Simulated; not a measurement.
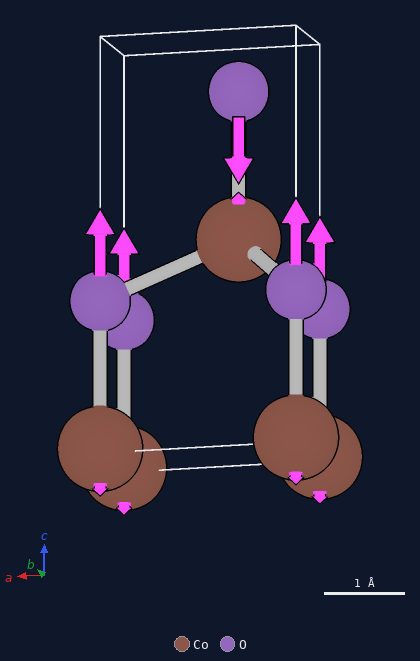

One vibrational mode of a crystal of CoO at the zone centre. The pink arrows give the relative displacements of the atoms. The picture is a ball-and-stick view of the cell of the calculation, seen from a free direction.

All numbers below come from DFT PBEsol, scalar-relativistic, plane waves, PAW. (plane-wave cutoff 420 eV; k-point mesh 18 × 18 × 8; occupations gaussian; smearing width 0.2 eV; collinear spin)

The frequencies depend somewhat on the k-mesh and the smearing.

> Describe the mode and give its frequency.

This is the B₁ mode at 62.7 meV, the highest optical level, silent by symmetry (neither infrared- nor Raman-active). All motion is along c; atoms of one kind move against one another, with no net shift of any sublattice; it stretches the shortest Co–O bonds (1.87 Å); the kinetic energy is shared as O 88 %, Co 12 %.

Cost: the PBEsol phonon run behind this took 40 min (wall time) on 4 threads of Intel Xeon 6975P-C (Granite Rapids), with a peak memory of 7.7 GiB. The host was shared, so the time is rough. The program was a development build.
